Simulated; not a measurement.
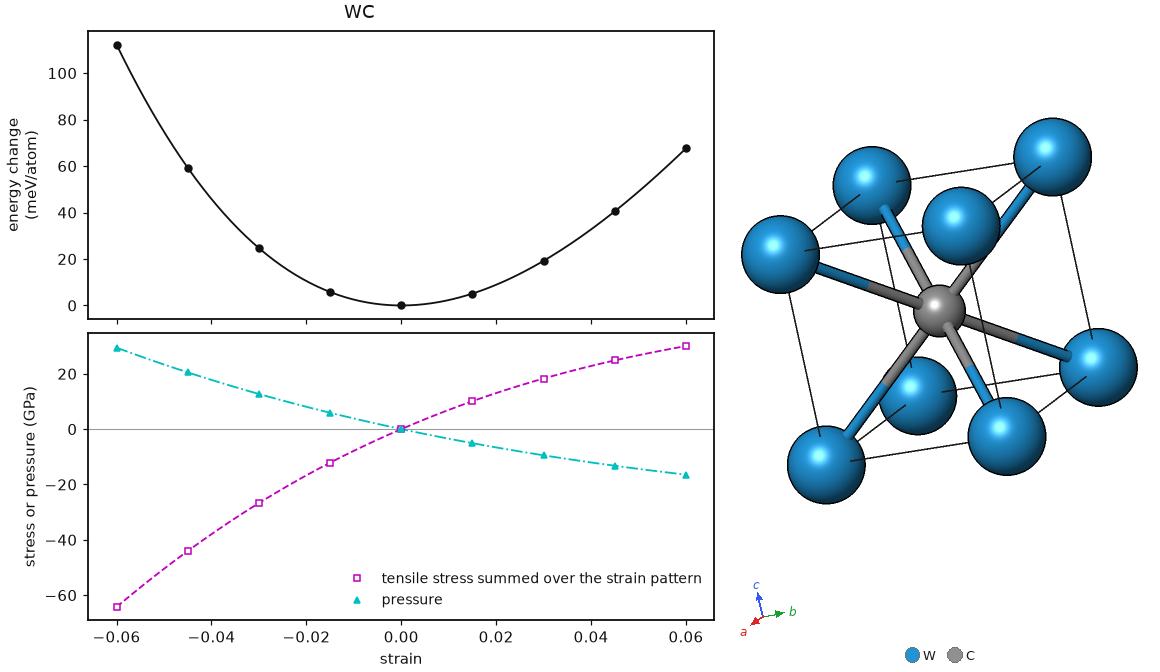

Plotted: energy change, tensile stress summed over the strain pattern and pressure against strain for WC, space group Fm-3m (No. 225). The cell is drawn beside the plot.

Starting cell:
```yaml
crystal:
  lattice:
    - [0.00000, 2.19001, 2.19001]
    - [2.19001, 0.00000, 2.19001]
    - [2.19001, 2.19001, 0.00000]
  atoms:
    - { symbol: W, position: [0.00000, 0.00000, 0.00000] }
    - { symbol: C, position: [0.50000, 0.50000, 0.50000] }
```

Calculation: homogeneous strain of a crystal along one Voigt pattern with engineering shear, fractional coordinates fixed, by plane-wave density functional theory with PAW datasets, free energies less that of the undisturbed cell, pressure positive in compression; scalar-relativistic. Level: PBE, no spin polarisation.

```tsv
setting	value
wave cutoff	420 eV
k mesh	24×24×24
occupations	Gaussian
smearing width	0.15 eV
k shift	(0, 0, 0) (mesh steps)
start	relaxed
strain pattern	(0, 1, 0, 0, 0, 0) (xx yy zz yz xz xy with engineering shear)
```

Does the undistorted structure sit at the bottom of the curve?

Answer. Yes: the energy rises on both sides of the starting structure, which is therefore a minimum along this path.

Read off the course of the tensile stress summed over the strain pattern.

Answer. It rises from −64.3 GPa at strain −0.060 to 30.0 GPa at 0.060, and changes sign near 0.000.

The computed values:

```csv
strain,energy change (meV/atom),tensile stress summed over the strain pattern (GPa),pressure (GPa)
-0.060,112,-64.3,29.4
-0.045,59,-44.1,20.5
-0.030,25,-26.7,12.7
-0.015,6,-12.1,5.9
0.000,0,0.0,0.0
0.015,5,10.1,-5.1
0.030,19,18.3,-9.5
0.045,41,24.8,-13.2
0.060,68,30.0,-16.5
```

Time and hardware: 9 of the runs behind this (PBE single point; inputs of 2 atoms) needed 9.6 to 30 s of wall time each (median 23 s), on one thread of Arm Neoverse V1. Launch command: `dft run input.yaml --threads 1 --pin off --max-ram 2560MiB --backend cpu --events-out ev --progress --plain --runs-dir out`. The hosts were shared, and the program was a development build.
